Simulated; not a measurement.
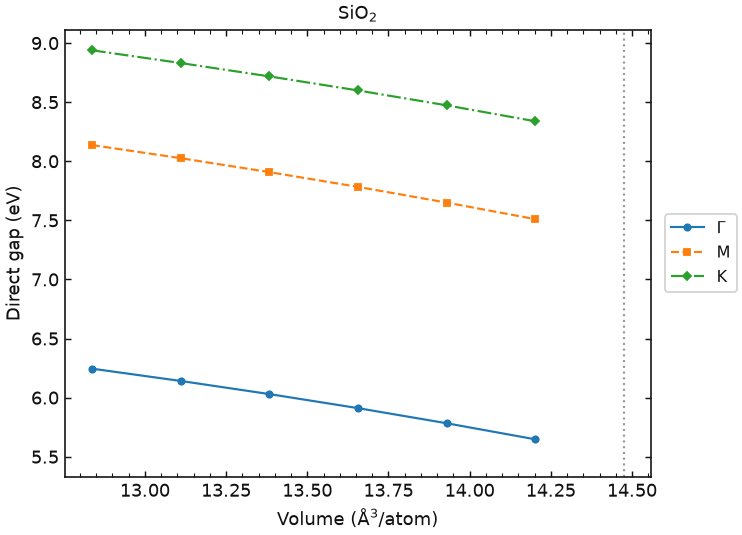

Direct gap at each named k point. One run is left out (dotted line).

System: SiO₂, space group P6_222, 9 atoms in the cell. The cell is scaled at fixed shape and fractional positions. At 13.66 Å³/atom, a = 5.061 Å, c = 5.541 Å (hexagonal axes). PBE, built-in PAW, no spin polarisation, no spin-orbit coupling, 6×6×5 k mesh, 420 eV cutoff, Fermi-Dirac smearing of 0.05 eV.

```
       volume  Γ (eV)  M (eV)  K (eV)
12.84 Å³/atom    6.25    8.14    8.94
13.11 Å³/atom    6.14    8.03    8.83
13.38 Å³/atom    6.03    7.91    8.72
13.66 Å³/atom    5.91    7.78    8.60
13.93 Å³/atom    5.78    7.65    8.47
14.20 Å³/atom    5.65    7.51    8.34
```

### Fill in the row for 14.48 Å³/atom.

Fits through the other points against the logarithm of the volume give 5.51 eV at Γ, 7.36 eV at M and 8.20 eV at K (parabolas). The run itself gives 5.50, 7.36 and 8.19 eV, within 0.01 eV of the estimates.

### What are the deformation potentials dE/d ln V?

Straight lines against ln V have slopes of −6.2 eV at Γ, −6.4 eV at M and −6.2 eV at K. The points bend away from straight lines by up to 0.03 eV, so these are means over the range.

The smallest gap over all k points computed is 6.03, 5.94, 5.83, 5.71, 5.59, 5.46 and 5.32 eV in turn; it lies up to 0.21 eV under the lowest value plotted. LDA, GGA and most meta-GGA functionals understate gaps. The usual form of SiO2 is α-quartz. A mesh with an odd division misses points of the zone boundary, where a smaller gap can lie.

Timing: 7 timed runs behind this (PBE single point; inputs of 9 atoms) took 3.3 to 4.7 s of wall time each (median 3.4 s), on 4 threads of Arm Neoverse N1. Launch command: `dft run input.yaml --threads 4 --pin off --max-ram 11264MiB --backend cpu --events-out ev --progress --plain --runs-dir out`. The hosts were shared with other jobs. The program was a development build.
